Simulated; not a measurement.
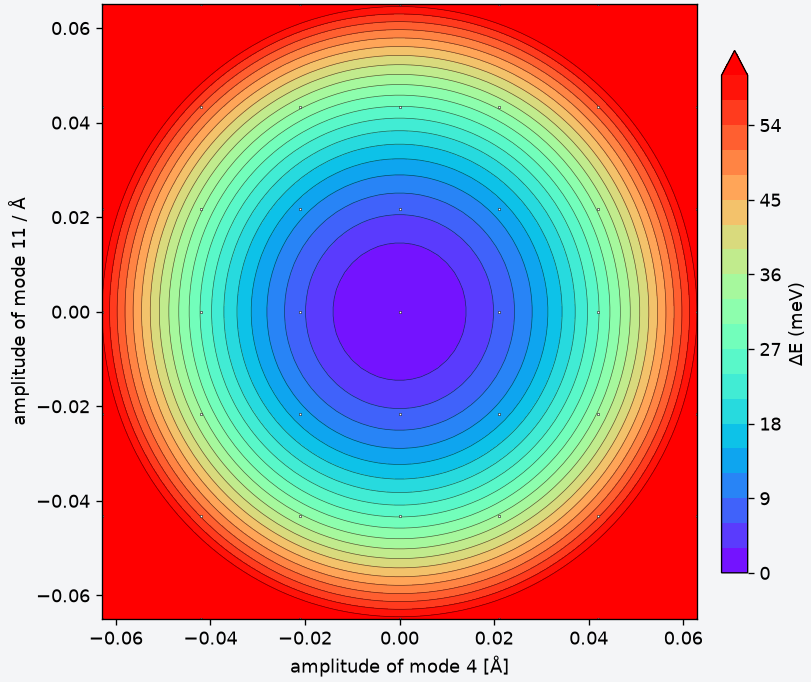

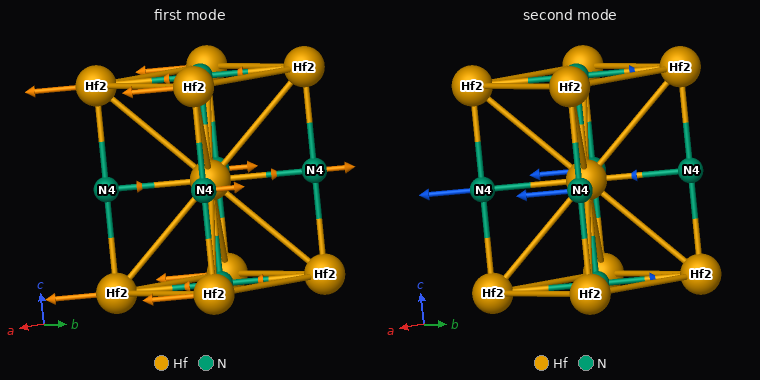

Energy landscape of HfN (Fm-3m, No. 225; 4 atoms in the cell). The energy is mapped over two normal modes frozen in (zone-centre modes of the 4-atom cell of this scan, which folds in the wave vector (0, 1/2, 1/2) of the primitive cell). Coordinates scanned: (1) amplitude of mode 4 (150 cm⁻¹), largest displacement; (2) amplitude of mode 11 (519 cm⁻¹), largest displacement. Nothing is relaxed (the cell and all other modes fixed). Grid: 7 × 7 points; 25 points were computed and 24 follow by symmetry. Points are written as (first, second). Energies are in meV per cell, from the lowest grid point. Method: DFT LDA, scalar-relativistic, plane waves, PAW. Settings: cutoff 520 eV, k-mesh 14×14×10 in the order of the run's cell vectors, gaussian smearing 0.15 eV, no spin polarisation.

The picture shows filled contours, dots at the grid points, one colour for all values above the top of the scale. Between grid points the surface is interpolated. The second picture is the structure at the lowest point

Q: Summarise what can be read from the map.

A: The lowest grid point is at (0.000 Å, 0.000 Å). It is the only kind of minimum in the scanned range. The highest grid point, (−0.063 Å, −0.065 Å), lies 122 meV above the lowest.

The values on the grid:

```csv
"second ↓, first →",−0.063,−0.042,−0.021,0.000,0.021,0.042,0.063
0.065,121,88,68,61,68,88,122
0.043,87,54,34,27,34,54,87
0.022,67,33,13,7,13,34,67
0.000,60,27,7,0,7,27,60
−0.022,67,34,13,7,13,33,67
−0.043,87,54,34,27,34,54,87
−0.065,122,88,68,61,68,88,121
```

The input of one point:

```yaml
crystal:
  lattice:
    - [0.0, -2.2339756809, -2.2339756809]
    - [0.0, 2.2339756809, -2.2339756809]
    - [4.4679513618, 0.0, 0.0]
  atoms:
    - { symbol: Hf, position: [0.5, 0.5, 0.5] }
    - { symbol: Hf, position: [0.0, 0.0, 0.0] }
    - { symbol: "N", position: [0.5, 0.5, 0.0] }
    - { symbol: "N", position: [0.0, 0.0, 0.5] }
basis:
  ecutwfc: 520.0
kpoints:
  mp_grid: { grid: [14, 14, 10] }
hamiltonian:
  xc: lda
  pseudopotentials: { kind: paw, paw: { folder: soft_1 } }
scf:
  occupations: { method: gaussian, width: 0.15 }
output:
  forces: true
  stress: true
  eigenvalues: true
```

The whole map (25 points run) took 16 min on 2 threads of Arm Neoverse N1 (shared host).
